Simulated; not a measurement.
Input of the run:

```yaml
crystal:
  lattice:
    - [0.0, 2.72525, 2.72525]
    - [2.72525, 0.0, 2.72525]
    - [2.72525, 2.72525, 0.0]
  atoms:
    - { symbol: Ga, position: [0.0, 0.0, 0.0] }
    - { symbol: P, position: [0.75, 0.75, 0.75] }
hamiltonian:
  xc: pbesol
  pseudopotentials: { kind: paw }
kpoints:
  mp_grid: { grid: [6, 6, 6] }
  band_path:
    path:
      - [[0.0, 0.0, 0.0], [0.5, 0.0, 0.5], [0.5, 0.25, 0.75], [0.375, 0.375, 0.75], [0.0, 0.0, 0.0], [0.5, 0.5, 0.5], [0.625, 0.25, 0.625], [0.5, 0.25, 0.75], [0.5, 0.5, 0.5], [0.375, 0.375, 0.75]]
      - [[0.625, 0.25, 0.625], [0.5, 0.0, 0.5]]
    npoints: 14
scf:
  occupations: { method: fermi_dirac, width: 0.05 }
  n_extra_bands: 6
output:
  forces: true
  stress: true
  eigenvalues: true
  fatbands: false
```

System: zincblende GaP, space group F-43m (No. 216), 2 atoms in the primitive cell.

Method: PBEsol, built-in PAW, no spin polarisation, no spin-orbit coupling, 6×6×6 k mesh, 420 eV cutoff, Fermi-Dirac smearing of 0.05 eV.

What does the calculation give for the electronic structure? The path is Γ–X–W–K–Γ–L–U–W–L–K|U–X.

A semiconductor. The gap along this path is 1.46 eV and indirect, from the valence-band top at Γ to the conduction-band bottom between Γ and X; the smallest direct gap is 1.74 eV, at Γ. At X the lowest conduction band lies only 0.05 eV higher. Three bands meet at the valence-band top at Γ: it is triply degenerate (spin aside). The top valence band spans 3.5 eV and the lowest conduction band 3.1 eV. The direct gaps are 8.07 eV at W, 4.35 eV at K and 1.74 eV at Γ.

The PAW data sets were made with another functional. Measured GaP has its conduction bottom near X; the order of its valleys hangs on the functional and the volume. LDA, GGA and most meta-GGA functionals understate gaps.

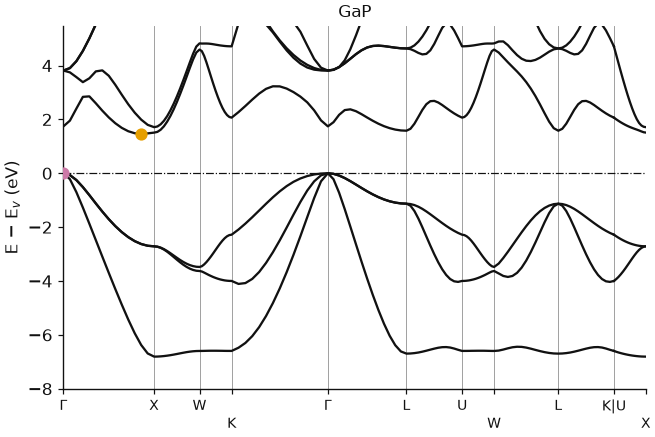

Band structure. Energies are counted from the top of the valence band.

The PBEsol band structure behind this (2 atoms in its input) needed 2.2 s of wall time on 2 threads of Intel Xeon Platinum 8259CL (Skylake/Cascade Lake), with a peak memory of 0.38 GiB. Launch command: `dft run input.yaml --threads 2 --pin off --max-ram 5632MiB --backend cpu --events-out ev --progress --plain --runs-dir out`. The host was shared, and the program was a development build.
